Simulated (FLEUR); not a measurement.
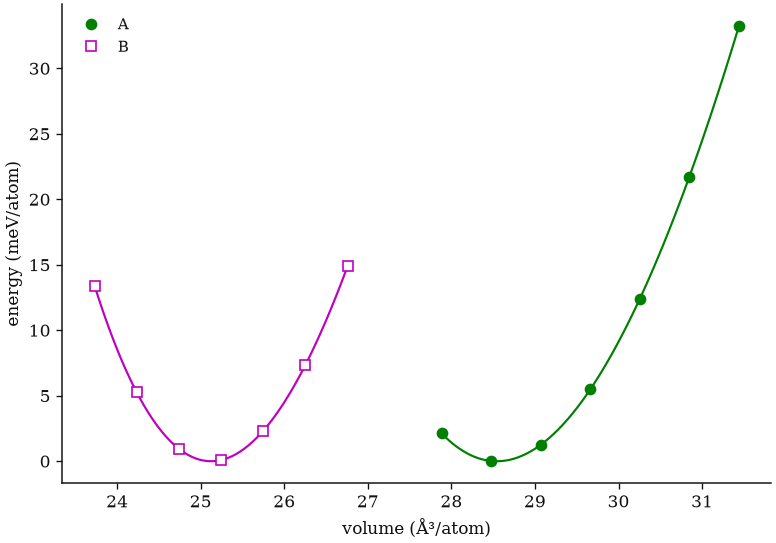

The figure compares two calculations of the energy against volume, each curve from its own zero. The first is for EuSe, space group Fm-3m (No. 225).

The cell holds 2 atoms.

Computed with FLEUR MaX-R8.1 (later development tree): all-electron LAPW DFT, collinear spins; energies at scaled volumes of the given cell, shape and fractions fixed, counted from the fit's minimum, third-order Birch-Murnaghan fit. Level: PBE, collinear spin.

- k mesh: 8×8×8
- occupations: Fermi–Dirac
- smearing width: 0.05 eV
- potentials: all electron
- program settings: basis FLAPW, kmax 4.1 1/bohr

In the second, Eu is replaced by Yb on all its sites, which gives YbSe in the same structure.

Which of A and B is the second calculation, and what did the change do?

B. The equilibrium volume falls from 28.54 to 25.12 Å³/atom (−12 %) and the bulk modulus rises from 42.9 to 50.2 GPa (+17 %).

V0 and the bulk modulus come from third-order Birch–Murnaghan fits.
